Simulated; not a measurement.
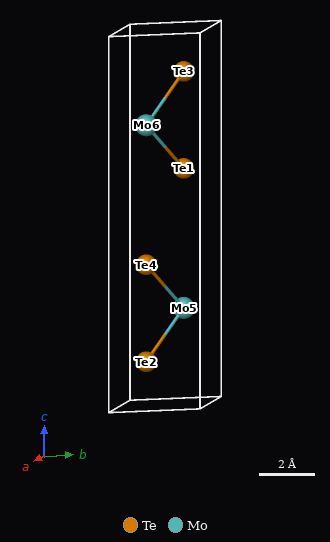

**Figure 1.** The structure (ball-and-stick view of the cell of the calculation, seen slightly off an axis; atoms are numbered from 1 in the order of the input). Near neighbours in the crystal (not all of them lie inside the picture): Te has 3 Mo at 2.72 Å; Mo has 6 Te at 2.72 Å.

## MoTe2: single-point calculation

MoTe2 (6 atoms in the cell), computed with DFT, PBE, dispersion d3bj, plane waves, PAW, no spin polarisation.

The structure derives from an entry of the Crystallography Open Database. Some settings of this run were made unusual or wrong on purpose. Figures and captions count atoms from 1; the log counts them from 0 in places.

**Input**
```yaml
crystal:
  lattice:
    - [3.5182, 0.0, 0.0]
    - [-1.7591, 3.0468505756, 0.0]
    - [0.0, 0.0, 13.9736]
  atoms:
    - { symbol: Te, position: [0.3333333333, 0.6666666667, 0.621] }
    - { symbol: Te, position: [0.6666666667, 0.3333333333, 0.121] }
    - { symbol: Te, position: [0.3333333333, 0.6666666667, 0.879] }
    - { symbol: Te, position: [0.6666666667, 0.3333333333, 0.379] }
    - { symbol: Mo, position: [0.3333333333, 0.6666666667, 0.25] }
    - { symbol: Mo, position: [0.6666666667, 0.3333333333, 0.75] }
basis:
  ecutwfc: 420
kpoints:
  mp_grid: { grid: [12, 11, 3] }
hamiltonian:
  xc: pbe
  dispersion: d3bj
scf:
  occupations: { method: gaussian, width: 0.02 }
  max_iter: 50
output:
  forces: true
  eigenvalues: true
  stress: true
```

Run as:
```bash
dft run input.yaml --threads 2 --pin off --max-ram 5120MiB --backend cpu --events-out ev --progress --plain --runs-dir out
```

**Log**
```
Warning: crystal.symmetry: narrowed to the stabiliser of the k-point mesh — unitary ops 24 → 4; excluded 20 operations that carry a point of the 12×11×3 mesh (shift [0, 0, 0]) off the mesh (the run samples exactly the mesh kpoints.mp_grid names, as under crystal.symmetry.detect: false, and its converged state has the mesh's symmetry, not the crystal's; ε∞, the Born charges and the force constants of a linear response (`dielectric:` by the response, `phonons.method: dfpt`) are averaged over those of the crystal's operations that the state keeps within a tolerance, where `mesh_tensors`, `unaveraged_element` or `gamma_mean_max_change_ev_ang2` stands beside them; a row that `dielectric.field_direction` solves alone is averaged likewise, with nothing beside; a Γ-centred mesh of equal divisions is mapped onto itself by every operation and keeps the whole group, as does a half-shifted one under kpoints.further_shifts: images)
Engine: dft, x86_64-unknown-linux-gnu
Pseudopotentials: kind: paw
Pseudopotential: Te, paw, valence charge 16, recommended cutoff 420 eV (normal), Te.paw
Pseudopotential: Mo, paw, valence charge 14, recommended cutoff 420 eV (normal), Mo.paw
Functional definition: PBE
  parameter kappa = 0.804
  parameter beta = 0.06672455060314922
  exchange = pbe_x(kappa = kappa, mu = beta*pi^2/3)
  correlation = pbe_c(beta = beta)
Crystal: 6 atoms, lattice volume = 149.789 Å³
Basis set: ecut = 420 eV, 2909 PW (Γ), exchange–correlation on 48×48×192 points (8 copies of the dense FFT grid, shifted against one another)
Bands: 56, of which v1, the nominal top of the filled ones, is band 46 counted from 1 (45 counted from 0)
Symmetry: 4 space group operations
k-points: 134 of 396
Non-local potential: Te, projectors of the file, l = 0: 2, l = 1: 2, l = 2: 2, l = 3: 2
Non-local potential: Mo, projectors of the file, l = 0: 3, l = 1: 2, l = 2: 2, l = 3: 1
PAW form: soft (Blöchl's): semilocal exchange-correlation on the pseudo side does not see the compensation charge
PAW one-centre angular grid: Te, 590 points (default); XC on 64 Gauss nodes
PAW one-centre angular grid: Mo, 590 points (default); XC on 64 Gauss nodes
Initial density: superposition of atomic densities (neutral atoms: chi_scale 0, normalization atom), corrected by the library's trained network
Initial wavefunctions: pseudopotential atomic-orbital guess
Functional: x = pbe(κ = 0.804, μ = 0.2195149727645171), c = pbe(β = 0.06672455060314922)
SCF iter   1: F=—  HF=-37836.602906 eV  |F-HF|=—  |Δ(HF+E_count)|=         —  Δρ=4.19e-3  dr2=8.77e-3  ethr=1.77e-3  ⟨swp⟩=7.6  Hψ=29232  notcnv=0  defer=8
preconditioner: auto → Resta (q_TF=auto, 2.515 Å⁻¹)  ε∞=6.9  [insulator: Δε(μ)=0.746 eV  Ē_g=7.480 eV  σ=0.020 eV  W_gap=1.00  n_scr=52 (ndim 8)  ℏωp=18.2 eV  f_vac=0.021  D(μ)=0.00/eV (n_scr^D=0)  ε∞_Penn≈6.9]
SCF iter   2: F=—  HF=-37836.611120 eV  |F-HF|=—  |Δ(HF+E_count)|=   8.21e-3  Δρ=2.47e-3  dr2=3.04e-3  ethr=9.53e-6  ⟨swp⟩=2.0  Hψ=12090  notcnv=0  defer=375
SCF iter   3: F=—  HF=-37836.615235 eV  |F-HF|=—  |Δ(HF+E_count)|=   4.11e-3  Δρ=1.01e-3  dr2=2.78e-3  ethr=3.31e-6  ⟨swp⟩=2.0  Hψ=10176  notcnv=0  defer=241
automatic band count: iteration 3 solves 55 bands in place of 56: the levels show a gap, and the empty bands left out lie too high to hold charge; the band table lists the bands solved (type scf.n_extra_bands for more)
SCF iter   4: F=—  HF=-37836.615390 eV  |F-HF|=—  |Δ(HF+E_count)|=   1.55e-4  Δρ=1.25e-4  dr2=1.94e-5  ethr=3.02e-6  ⟨swp⟩=2.0  Hψ=8474  notcnv=0  defer=241
SCF iter   5: F=—  HF=-37836.615473 eV  |F-HF|=—  |Δ(HF+E_count)|=   8.31e-5  Δρ=5.28e-5  dr2=4.60e-6  ethr=2.11e-8  ⟨swp⟩=2.3  Hψ=11194  notcnv=0  defer=241
SCF iter   6: F=—  HF=-37836.615483 eV  |F-HF|=—  |Δ(HF+E_count)|=   1.01e-5  Δρ=1.31e-5  dr2=3.25e-7  ethr=5.00e-9  ⟨swp⟩=2.0  Hψ=9533  notcnv=0  defer=241
SCF iter   7: F=-37836.615483 eV  HF=-37836.615483 eV  |F-HF|=1.69e-8  |Δ(HF+E_count)|=   3.74e-7  Δρ=4.28e-6  dr2=3.54e-8  ethr=1.09e-10  ⟨swp⟩=10.4  Hψ=28974  notcnv=0
SCF 1 converged in 7 iterations: F = -37836.615483 eV  dr2 = 3.54e-8
  greatest PAW one-centre occupation: 0.998 electrons in one spin orbital (limit 2), on the Mo atom at site 5 (counted from 0), in its partial waves of l = 0
SCF converged after 7 iterations
Free energy (F): -37836.615483 eV
Harris-Foulkes:  -37836.615483 eV  (|F-HF|=1.69e-8)
Internal energy: -37836.615483 eV  (E = F + TS)
E sigma→0 (E₀):  -37836.615483 eV
Fermi energy:    12.847369 eV
--- Per-component energies (eV) ---
  E_band       = -1144.070131
  E_kinetic    = 1609.776814
  E_local      = -7394.311735  (includes V_loc(G=0)·N_el)
  E_nonlocal   = -952.599399
  E_hartree    = 4140.454156
  E_xc         = -866.128587
  E_vxc        = -877.431540  (∫ρ·V_xc dr)
  E_paw        = -25053.964081  (= ΣΔE_a)
  E_vpaw       = -1810.417261  (= ΣTr[D̂ρ^β])
  E_aug_tail   = -0.000600  (compensation charges beyond the density's cutoff)
  E_ewald      = -9316.621616
  E_disp       = -3.220435  (pairwise vdW)
  E_smearing   = -0.000000  (= −TS)
  E_closure    = 0.000000  (closes the sum)
  Σ components = -37836.615483   (vs F -37836.615483, Δ=0.00e0)
--- Forces (eV/Å), atoms counted from 1 ---
  atom   1  Te    -0.00000278    -0.00000120    -0.16684305
  atom   2  Te     0.00000278     0.00000120    -0.16684305
  atom   3  Te    -0.00000278    -0.00000120     0.16684305
  atom   4  Te     0.00000278     0.00000120     0.16684305
  atom   5  Mo    -0.00000915    -0.00000551     0.00000000
  atom   6  Mo     0.00000915     0.00000551     0.00000000
  max |Σ_I F_I| component: 5.55e-17 eV/Å
--- Stress (GPa, compression-positive) ---
       -0.754464       0.000150       0.000000
        0.000150      -0.754810       0.000000
        0.000000       0.000000      -0.084818
  P = ⅓ Tr σ = -0.5314 GPa (-5.314 kbar)
--- Band table (eV; the first three rows and the last of 134) ---
  k-point 0: bands = ["-48.3362", "-48.3362", "-24.2336", "-24.2336", "-24.2333", "-24.2333", "-24.2221", "-24.2221", "-24.2218", "-24.2218", "-24.1682", "-24.1682", "-24.1667", "-24.1667", "-24.1573", "-24.1573", "-24.1559", "-24.1559", "-24.1469", "-24.1454", "-24.1378", "-24.1364", "-22.5000", "-22.4999", "-22.3527", "-22.3527", "-22.3527", "-22.3527", "-0.5627", "-0.2393", "0.2913", "0.7976", "6.5872", "7.8886", "9.3690", "10.6479", "10.6479", "10.6636", "10.6636", "11.4269", "11.4283", "11.4283", "11.4637", "11.4637", "12.1534", "12.4779", "15.3792", "15.3792", "15.5120", "15.5120", "15.6034", "15.6034", "15.8585", "15.8585", "18.1888"]
  k-point 1: bands = ["-48.3362", "-48.3362", "-24.2335", "-24.2335", "-24.2334", "-24.2334", "-24.2220", "-24.2220", "-24.2219", "-24.2219", "-24.1678", "-24.1678", "-24.1671", "-24.1671", "-24.1570", "-24.1570", "-24.1563", "-24.1563", "-24.1466", "-24.1459", "-24.1374", "-24.1367", "-22.5000", "-22.5000", "-22.3527", "-22.3527", "-22.3527", "-22.3527", "-0.5058", "-0.3563", "0.4516", "0.6924", "6.8203", "7.4143", "9.9713", "10.6517", "10.6517", "10.6595", "10.6595", "10.9054", "11.4372", "11.4372", "11.4549", "11.4549", "12.3187", "12.4446", "15.3954", "15.3954", "15.4480", "15.4480", "15.6976", "15.6976", "15.8113", "15.8113", "18.3824"]
  k-point 2: bands = ["-48.3354", "-48.3354", "-24.2328", "-24.2324", "-24.2317", "-24.2314", "-24.2234", "-24.2231", "-24.2204", "-24.2202", "-24.1689", "-24.1685", "-24.1673", "-24.1672", "-24.1596", "-24.1582", "-24.1575", "-24.1561", "-24.1460", "-24.1448", "-24.1369", "-24.1355", "-22.4944", "-22.4943", "-22.3640", "-22.3640", "-22.3548", "-22.3548", "-0.4457", "-0.1241", "0.3779", "0.8732", "6.7171", "8.0116", "9.3083", "10.3847", "10.4133", "10.7397", "10.7630", "11.0047", "11.2705", "11.3147", "11.4336", "11.4586", "12.3560", "12.3568", "14.9763", "15.0683", "15.0949", "15.2120", "15.3298", "15.4344", "15.6332", "15.6477", "18.6879"]
  k-point 133: bands = ["-48.3269", "-48.3269", "-24.2438", "-24.2435", "-24.2221", "-24.2219", "-24.2106", "-24.2105", "-24.2016", "-24.2015", "-24.1790", "-24.1785", "-24.1768", "-24.1760", "-24.1705", "-24.1702", "-24.1592", "-24.1582", "-24.1383", "-24.1382", "-24.1252", "-24.1248", "-22.4919", "-22.4919", "-22.4306", "-22.4306", "-22.3804", "-22.3803", "1.5875", "1.6537", "1.9000", "1.9677", "6.7627", "6.9060", "7.5867", "7.6248", "8.7759", "9.1187", "9.9437", "9.9744", "10.5257", "10.6247", "11.3316", "11.3890", "11.9593", "12.0875", "13.7751", "13.7879", "14.0241", "14.1953", "15.3212", "15.6254", "15.8742", "15.9857", "16.4845"]
```

**What the run reported**

```json
{"quantity": "outcome", "value": "converged"}
{"quantity": "space group (tolerance 0.01 Å)", "value": "P6₃/mmc (194)"}
{"quantity": "electrons treated", "value": "92"}
{"quantity": "free energy", "value": "−37836.6155 eV"}
{"quantity": "Fermi energy", "value": "12.847 eV"}
{"quantity": "gap on the k-point mesh", "value": "0.74 eV"}
{"quantity": "pressure", "value": "−0.53 GPa"}
{"quantity": "largest force (length of the vector)", "value": "0.167 eV/Å"}
{"quantity": "hardware", "value": "2 threads of Intel Xeon (Granite Rapids), 192 GiB of memory available, shared host"}
{"quantity": "wall time", "value": "13 s (CPU time 25 s)"}
{"quantity": "peak memory", "value": "0.98 GiB"}
```

**Remarks**

A setting was made wrong on purpose: a mesh that breaks the symmetry (`kpoints.mp_grid.grid`). It hardly changed the energy here: the run converged to that of the sound run within 1 meV per atom. Warnings of the run: the k-point mesh lowers the symmetry that the run can use.
